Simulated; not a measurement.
Consider SiO2.

```yaml
crystal:
  lattice:
    - [4.18541, 0.00000, 0.00000]
    - [0.00000, 4.18541, 0.00000]
    - [0.00000, 0.00000, 2.66874]
  atoms:
    - { symbol: Si, position: [0.50000, 0.50000, 0.50000] }
    - { symbol: Si, position: [0.00000, 0.00000, 0.00000] }
    - { symbol: O, position: [0.70656, 0.68121, 0.00000] }
    - { symbol: O, position: [0.20656, 0.81879, 0.50000] }
    - { symbol: O, position: [0.29344, 0.31879, 0.00000] }
    - { symbol: O, position: [0.79344, 0.18121, 0.50000] }
```

Space group Pnnm; a cell that goes back to a database of computed crystals (as listed there, or changed since), not necessarily the ambient phase.

Method: DFT r2SCAN, scalar-relativistic, plane waves, PAW.

Question: Predict the valence pseudo-density and electron localisation function between the atoms.

Answer: Si–O (1.76 Å): ρ is about 0.96 e/Å³ halfway; the ELF peaks at about 0.85 between the atoms.
Si–O (1.81 Å): the density is about 0.84 e/Å³ at the midpoint; the ELF peaks at about 0.90 between the atoms.

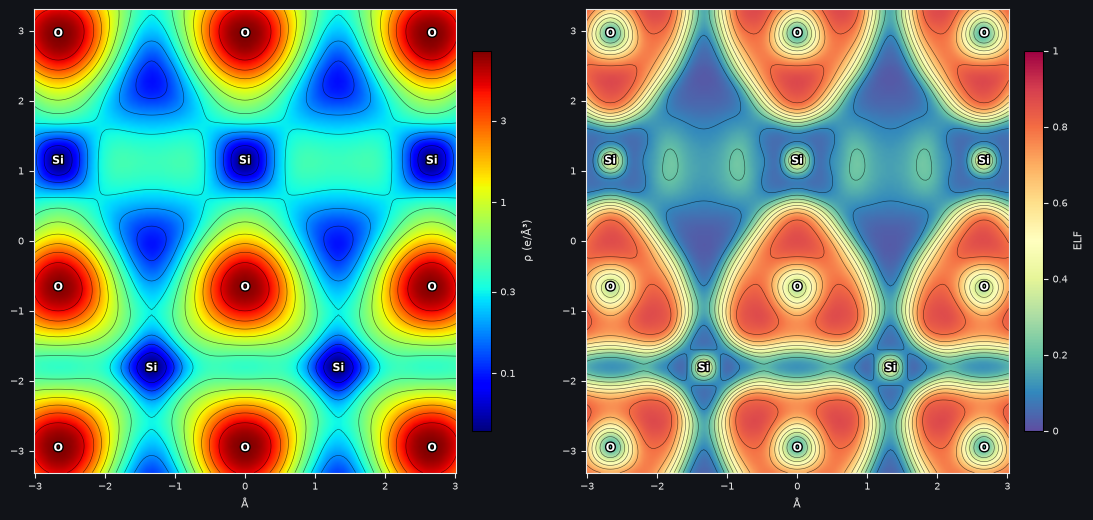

Computed valence pseudo-density and electron localisation function on the (11̄0) plane of the conventional cell, in this order. 

Core electrons are frozen (PAW), and the valence fields are smoothed inside the atomic spheres.

The r2SCAN single point behind this (6 atoms in its input) needed 6.7 s (wall time) on 2 threads of Intel Xeon Platinum 8259CL (Skylake/Cascade Lake), with a peak memory of 0.51 GiB. The command was `dft run input.yaml --threads 2 --pin off --max-ram 5120MiB --backend cpu --events-out ev --progress --plain --runs-dir out`. The host was shared, so the time is rough. The program was a development build.
